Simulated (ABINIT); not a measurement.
# TbZn (Pm-3m) in ABINIT: reference runs

How does TbZn come out in PBE? The cell is run as given.

All numbers are computed with ABINIT 10.8.3 (patched build); they aren't measurements. Logs are shortened: lines on timing, memory, paths and dates and some standing lists are left out, and cuts for length are marked. The log counts tension as positive stress, the text compression.

### Step 1. Starting point

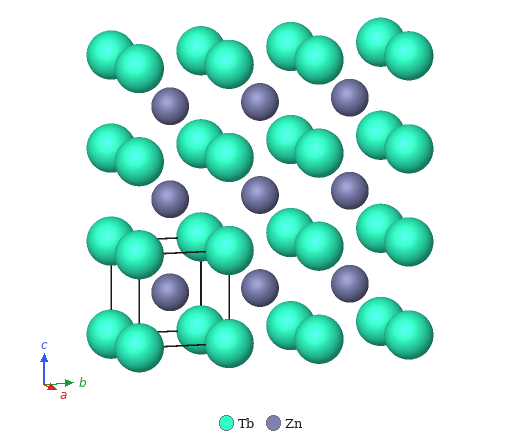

The structure, seen slightly off an axis (terbium teal, zinc blue).

### Step 2. Single point, PBE, collinear spin, ferromagnetic start

run.abi reads:

```
# Pseudopotentials
pp_dirpath "./"
pseudos "Tb.GGA_PBE-JTH.xml, Zn.GGA_PBE-JTH.xml"

# Structure
acell 3.566 3.566 3.566 Angstrom
rprim
     1.0000000000     0.0000000000     0.0000000000
     0.0000000000     1.0000000000     0.0000000000
     0.0000000000     0.0000000000     1.0000000000
ntypat 2
znucl 65 30
natom 2
typat 1 2
xcart
     0.0000000000     0.0000000000     0.0000000000
     1.7830000000     1.7830000000     1.7830000000 Angstrom

# Plane-wave basis
ecut 22.0
pawecutdg 44.0

# k points
kptopt 1
ngkpt 8 8 8
nshiftk 1
shiftk 0.0 0.0 0.0

# Exchange and correlation
ixc 11

# Bands and occupations
nband 24
occopt 3
tsmear 0.00183747

# Spin
nsppol 2
spinat
     0.0000000000     0.0000000000     6.0000000000
     0.0000000000     0.0000000000     0.0000000000

# SCF cycle
nstep 100
tolvrs 1.0e-9

# Output
iomode 3
prtwf 0
prtden 0
prteig 0
prtebands 0
```

Potentials or basis: JTH PAW PBE v2.0.

Command:

```console
abinit run.abi > log 2>&1
```

run.abo:

```text
.Version 10.8.3 of ABINIT
 Symmetries : space group Pm -3 m (#221); Bravais cP (primitive cubic)
================================================================================
 Values of the parameters that define the memory need of the present run
     intxc =       0    ionmov =       0      iscf =      17    lmnmax =      32
     lnmax =       8     mgfft =      30  mpssoang =       4    mqgrid =    3001
     natom =       2  nloc_mem =       2    nspden =       2   nspinor =       1
    nsppol =       2      nsym =      48    n1xccc =       1    ntypat =       2
    occopt =       3   xclevel =       2
       mpw =        1528          nfft =       27000          nkpt =          35
 PAW method is used; the additional fine FFT grid is defined by:
   mgfftf=        45    nfftf =     91125
================================================================================
================================================================================

--------------------------------------------------------------------------------
------------- Echo of variables that govern the present computation ------------
--------------------------------------------------------------------------------
 -outvars: echo values of preprocessed input variables --------
            acell      6.7387633650E+00  6.7387633650E+00  6.7387633650E+00 Bohr
              amu      1.58925340E+02  6.53900000E+01
             ecut      2.20000000E+01 Hartree
              ixc          11
         kptrlatt        8    0    0      0    8    0      0    0    8
          kptrlen      5.39101069E+01
            natom           2
            nband          24
            ngfft          30      30      30
          ngfftdg          45      45      45
             nkpt          35
           nspden           2
           nsppol           2
            nstep         100
             nsym          48
           ntypat           2
           occopt           3
        pawecutdg      4.40000000E+01 Hartree
         pawxcdev           0
           prtden           0
        prtebands           0
           prteig           0
            prtwf           0
          spgroup         221
           spinat      0.0000000000E+00  0.0000000000E+00  6.0000000000E+00
                       0.0000000000E+00  0.0000000000E+00  0.0000000000E+00
           tolvrs      1.00000000E-09
           tsmear      1.83747000E-03 Hartree
            typat      1  2
           useylm           1
           xangst      0.0000000000E+00  0.0000000000E+00  0.0000000000E+00
                       1.7830000000E+00  1.7830000000E+00  1.7830000000E+00
            xcart      0.0000000000E+00  0.0000000000E+00  0.0000000000E+00
                       3.3693816825E+00  3.3693816825E+00  3.3693816825E+00
             xred      0.0000000000E+00  0.0000000000E+00  0.0000000000E+00
                       5.0000000000E-01  5.0000000000E-01  5.0000000000E-01
            znucl       65.00000   30.00000

================================================================================

 chkinp: Checking input parameters for consistency.

================================================================================
== DATASET  1 ==================================================================

--- !DatasetInfo
iteration_state: {dtset: 1, }
dimensions: {natom: 2, nkpt: 35, mband: 24, nsppol: 2, nspinor: 1, nspden: 2, mpw: 1528, }
cutoff_energies: {ecut:  22.0, pawecutdg:  44.0, }
electrons: {nelect:   3.10000000E+01, charge:   0.00000000E+00, occopt:   3.00000000E+00, tsmear:   1.83747000E-03, }
meta: {optdriver: 0, ionmov: 0, optcell: 0, iscf: 17, paral_kgb: 0, }
...

 Exchange-correlation functional for the present dataset will be:
  GGA: Perdew-Burke-Ernzerhof functional - ixc=11
  J.P.Perdew, K.Burke, M.Ernzerhof, PRL 77, 3865 (1996)

 Real(R)+Recip(G) space primitive vectors, cartesian coordinates (Bohr,Bohr^-1):
 R(1)=  6.7387634  0.0000000  0.0000000  G(1)=  0.1483952  0.0000000  0.0000000
 R(2)=  0.0000000  6.7387634  0.0000000  G(2)=  0.0000000  0.1483952  0.0000000
 R(3)=  0.0000000  0.0000000  6.7387634  G(3)=  0.0000000  0.0000000  0.1483952
 Unit cell volume ucvol=  3.0601352E+02 bohr^3
 Angles (23,13,12)=  9.00000000E+01  9.00000000E+01  9.00000000E+01 degrees

 Coarse grid specifications (used for wave-functions):

 getcut: wavevector=  0.0000  0.0000  0.0000  ngfft=  30  30  30
[... 119 lines left out ...]
- [  0.00000000E+00,   0.00000000E+00,  -4.82909106E-05, ]
pressure_GPa:   1.4208E+00
xred      :
- [  0.0000E+00,   0.0000E+00,   0.0000E+00, Tb]
- [  5.0000E-01,   5.0000E-01,   5.0000E-01, Zn]
cartesian_forces: # hartree/bohr
- [ -0.00000000E+00,  -0.00000000E+00,  -0.00000000E+00, ]
- [ -0.00000000E+00,  -0.00000000E+00,  -0.00000000E+00, ]
force_length_stats: {min:   0.00000000E+00, max:   0.00000000E+00, mean:   0.00000000E+00, }
...

 Integrated electronic and magnetization densities in atomic spheres:
 ------------------------------------------------------------------------------------------------------------
 Radius=ratsph(iatom), smearing ratsm=  0.0000. Diff(up-dn)=approximate z local magnetic moment.
    Atom    Radius    up_density   dn_density  Total(up+dn)  Diff(up-dn)
    1 Tb   2.50266    11.237447     5.282006     16.519453     5.955442
    2 Zn   2.30770     5.381688     5.384291     10.765979    -0.002602
 ------------------------------------------------------------------------------------------------------------
  Sum:                16.619136    10.666297     27.285432     5.952839
 Total magnetization (from the atomic spheres):                5.952839
 Total magnetization (exact up - dn):                          6.205944

================================================================================

 ----iterations are completed or convergence reached----

 Mean square residual over all n,k,spin=   11.628E-08; max=  15.412E-05
 reduced coordinates (array xred) for    2 atoms
       0.000000000000      0.000000000000      0.000000000000
       0.500000000000      0.500000000000      0.500000000000
 rms dE/dt=  0.0000E+00; max dE/dt=  0.0000E+00; dE/dt below (all hartree)
    1       0.000000000000      0.000000000000      0.000000000000
    2       0.000000000000      0.000000000000      0.000000000000

 cartesian coordinates (angstrom) at end:
    1      0.00000000000000     0.00000000000000     0.00000000000000
    2      1.78300000000000     1.78300000000000     1.78300000000000

 cartesian forces (hartree/bohr) at end:
    1     -0.00000000000000    -0.00000000000000    -0.00000000000000
    2     -0.00000000000000    -0.00000000000000    -0.00000000000000
 frms,max,avg= 0.0000000E+00 0.0000000E+00   0.000E+00  0.000E+00  0.000E+00 h/b

 cartesian forces (eV/Angstrom) at end:
    1     -0.00000000000000    -0.00000000000000    -0.00000000000000
    2     -0.00000000000000    -0.00000000000000    -0.00000000000000
 frms,max,avg= 0.0000000E+00 0.0000000E+00   0.000E+00  0.000E+00  0.000E+00 e/A
 length scales=  6.738763364987  6.738763364987  6.738763364987 bohr
              =  3.566000000000  3.566000000000  3.566000000000 angstroms
 Fermi (or HOMO) energy (hartree) =   0.18339   Average Vxc (hartree)=  -0.37557
 Magnetization (Bohr magneton)=  6.20595836E+00
 Total spin up =  1.86029792E+01   Total spin down =  1.23970208E+01
 Eigenvalues (hartree) for nkpt=  35  k points, SPIN UP:
 kpt#   1, nband= 24, wtk=  0.00195, kpt=  0.0000  0.0000  0.0000 (reduced coord)
  -1.51883   -0.65215   -0.65215   -0.65215   -0.08147   -0.07748   -0.07748   -0.06947
  -0.06947   -0.06947    0.02524    0.02524    0.02524    0.02777    0.02777    0.02777
   0.06515    0.16960    0.16960    0.35548    0.35548    0.35548    0.36814    0.36814
      occupation numbers for kpt#   1
   1.00000    1.00000    1.00000    1.00000    1.00000    1.00000    1.00000    1.00000
   1.00000    1.00000    1.00000    1.00000    1.00000    1.00000    1.00000    1.00000
   1.00000    0.99945    0.99945    0.00000    0.00000    0.00000    0.00000    0.00000
 prteigrs : prtvol=0 or 1, do not print more k-points.

 Eigenvalues (hartree) for nkpt=  35  k points, SPIN DOWN:
 kpt#   1, nband= 24, wtk=  0.00195, kpt=  0.0000  0.0000  0.0000 (reduced coord)
  -1.42109   -0.57941   -0.57941   -0.57941   -0.07642   -0.07642   -0.07087   -0.06948
  -0.06948   -0.06948    0.17799    0.18900    0.18900    0.18900    0.20473    0.20473
   0.20548    0.20548    0.20548    0.38099    0.38099    0.38531    0.38531    0.38531
      occupation numbers for kpt#   1
   1.00000    1.00000    1.00000    1.00000    1.00000    1.00000    1.00000    1.00000
   1.00000    1.00000    0.94977    0.04516    0.04516    0.04516    0.00001    0.00001
   0.00001    0.00001    0.00001    0.00000    0.00000    0.00000    0.00000    0.00000
 prteigrs : prtvol=0 or 1, do not print more k-points.

--- !EnergyTerms
iteration_state     : {dtset: 1, }
comment             : Components of total free energy in Hartree
kinetic             :  1.82943246905003E+01
hartree             :  4.47540204143075E+01
xc                  : -7.51252243834772E+00
Ewald energy        : -1.33445703021350E+02
psp_core            :  9.89950387146186E+00
local_psp           : -1.22358834411486E+02
PAW spherical_terms : -4.22434425469003E+00
internal            : -1.94593555149604E+02
'-kT*entropy'       : -1.44552381495755E-03
total_energy        : -1.94595000673419E+02
total_energy_eV     : -5.29519972486134E+03
...

--- !EnergyTermsDC
iteration_state     : {dtset: 1, }
comment             : '"Double-counting" decomposition of free energy'
band_energy         : -6.50172684018188E+00
Ewald energy        : -1.33445703021350E+02
psp_core            :  9.89950387146186E+00
xc_dc               : -4.26329003762713E+01
PAW spherical_terms : -2.19127313016449E+01
internal            : -1.94593557667986E+02
'-kT*entropy'       : -1.44552381495755E-03
total_energy_dc     : -1.94595003191801E+02
total_energy_dc_eV  : -5.29519979339001E+03
...

--- !EnergyTermsWithPAWCore
iteration_state     : {dtset: 1, }
comment             : 'Components of total free energy, including PAW core contributions'
Total energy        : -1.35053185991793E+04
Total energy DC     : -1.35053186016977E+04
Total energy (eV)   : -3.67498440777298E+05
Total energy DC (eV): -3.67498440845827E+05
...

 Cartesian components of stress tensor (hartree/bohr^3)
  sigma(1 1)= -4.82909106E-05  sigma(3 2)=  0.00000000E+00
  sigma(2 2)= -4.82909106E-05  sigma(3 1)=  0.00000000E+00
  sigma(3 3)= -4.82909106E-05  sigma(2 1)=  0.00000000E+00

-Cartesian components of stress tensor (GPa)         [Pressure=  1.4208E+00 GPa]
- sigma(1 1)= -1.42076764E+00  sigma(3 2)=  0.00000000E+00
- sigma(2 2)= -1.42076764E+00  sigma(3 1)=  0.00000000E+00
- sigma(3 3)= -1.42076764E+00  sigma(2 1)=  0.00000000E+00

== END DATASET(S) ==============================================================
================================================================================

 -outvars: echo values of variables after computation  --------
            acell      6.7387633650E+00  6.7387633650E+00  6.7387633650E+00 Bohr
           etotal     -1.9459500319E+02
            fcart     -0.0000000000E+00 -0.0000000000E+00 -0.0000000000E+00
                      -0.0000000000E+00 -0.0000000000E+00 -0.0000000000E+00
           strten     -4.8290910553E-05 -4.8290910553E-05 -4.8290910553E-05
                       0.0000000000E+00  0.0000000000E+00  0.0000000000E+00
           xangst      0.0000000000E+00  0.0000000000E+00  0.0000000000E+00
                       1.7830000000E+00  1.7830000000E+00  1.7830000000E+00
             xred      0.0000000000E+00  0.0000000000E+00  0.0000000000E+00
                       5.0000000000E-01  5.0000000000E-01  5.0000000000E-01
 Calculation completed.
```

Run time: 5.9 min. Hardware: 1 thread of Arm Neoverse V1, shared host; peak memory 0.21 GiB.

What came out:

```yaml
Free_energy: -5295.1998 eV
Pressure: 1.4 GPa
Band_gap_on_the_k_mesh: none (metal or under the smearing width)
Net_moment: 6.21 μB per cell
Site_moments: Tb +5.96; Zn -0.00 μB
Valence_electrons_inside_the_program's_atomic_spheres: Tb 16.52; Zn 10.77
```

Levels at points of the mesh, in eV from the Fermi level:
Spin up:
```csv
k point,band 16,band 17,band 18,band 19,band 20,band 21,band 22,band 23
"(0.00, 0.00, 0.00)",-4.23,-3.22,-0.38,-0.38,4.68,4.68,4.68,5.03
"(0.50, 0.00, 0.00)",-3.79,-3.64,-3.22,0.07,1.43,1.43,4.83,5.93
"(0.50, 0.50, 0.00)",-4.08,-3.27,-0.14,0.08,0.08,2.95,2.95,5.97
"(0.50, 0.50, 0.50)",-3.45,-2.04,-2.04,-2.04,-0.15,5.65,5.65,5.65
```
Spin down:
```tsv
k point	band 10	band 11	band 12	band 13	band 14	band 15
(0.00, 0.00, 0.00)	-6.88	-0.15	0.15	0.15	0.15	0.58
(0.50, 0.00, 0.00)	-3.74	-3.13	-0.16	0.14	0.27	0.27
(0.50, 0.50, 0.00)	-3.94	-0.27	-0.05	-0.05	0.20	0.20
(0.50, 0.50, 0.50)	-1.73	-1.73	-1.73	-1.32	0.17	0.17
```

Caveat: the magnetic or orbital state may not be the lowest; spin-orbit coupling is left out, which moves the levels of the heavy elements; without U or exact exchange the open f shell lies at the Fermi level, which spoils levels, moments and volumes. The state reached can hang on the start; a lower one may exist.

(Part 1 of 2 ends here.)
